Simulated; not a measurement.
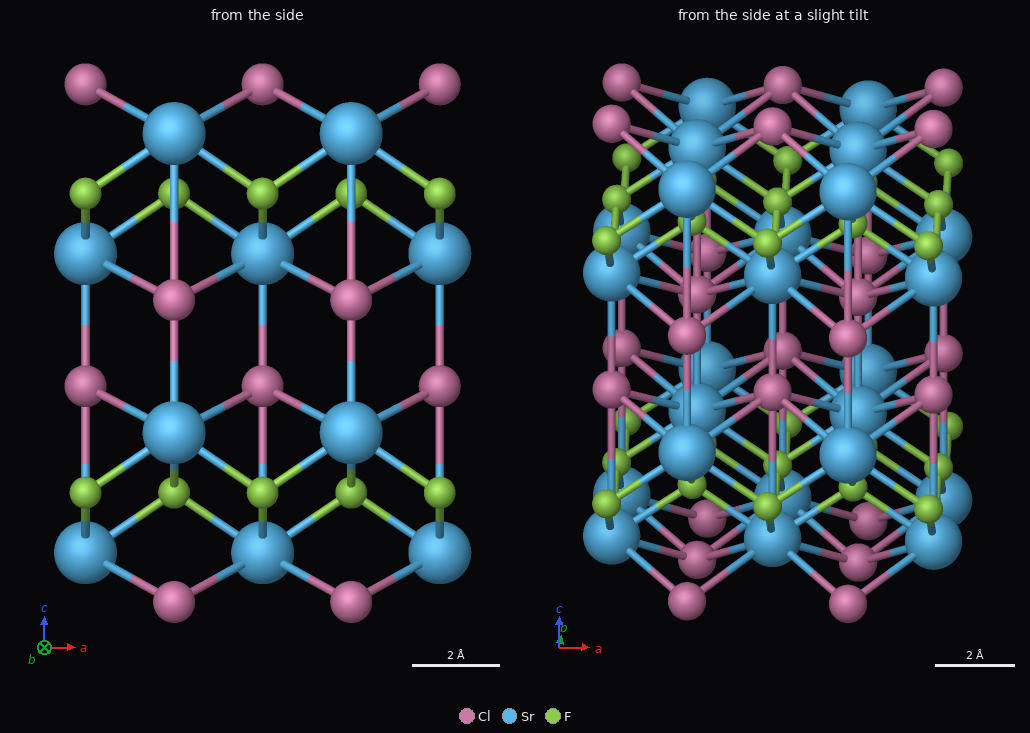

A ball-and-stick picture of a periodic slab, seen from the side and from the side at a slight tilt. The surface normal points up in side views; the vacuum is left out. 2×2 cells are drawn in the plane, with atoms at the edges repeated.

The cell holds 4 Sr, 4 Cl, 4 F. The slab was cut from bulk SrClF (P4/nmm).

**What do the upper and lower surfaces expose?**

The top face ends in Cl, the bottom face in Cl. The two faces are alike.

**Read the thickness off the scale bar.**

About 12 Å from the lowest to the highest atom.

**What layers make up the slab, from top to bottom?**

Ten planes: Cl / Sr / F / Sr / Cl / Cl / Sr / F / Sr / Cl.

**On which plane does the slab lie?**

(0 0 1).

Method used: DFT PBEsol, scalar-relativistic, plane waves, PAW. It ran with an energy cutoff of 420 eV, a 7×7×1 k-point grid, Gaussian smearing of 0.05 eV, no spin polarisation.

**State the positions of the band edges relative to the top vacuum level.**

The valence edge lies 7.73 eV below it (ionisation potential) and the conduction edge 1.86 eV (electron affinity). These are Kohn-Sham band edges, only estimates of the true removal and addition energies, and on cut faces they can belong to dangling-bond states in place of the bulk bands.

The model was built from a structure as deposited in the Crystallography Open Database, from which, or from its relaxed cell, a slab was cut. The atoms were relaxed in a fixed cell with DFT PBEsol, scalar-relativistic, plane waves, PAW.

Run time: the PBEsol relaxation behind this (12 atoms in its input) took 2.2 min on one thread (processor not recorded). The program was a development build.
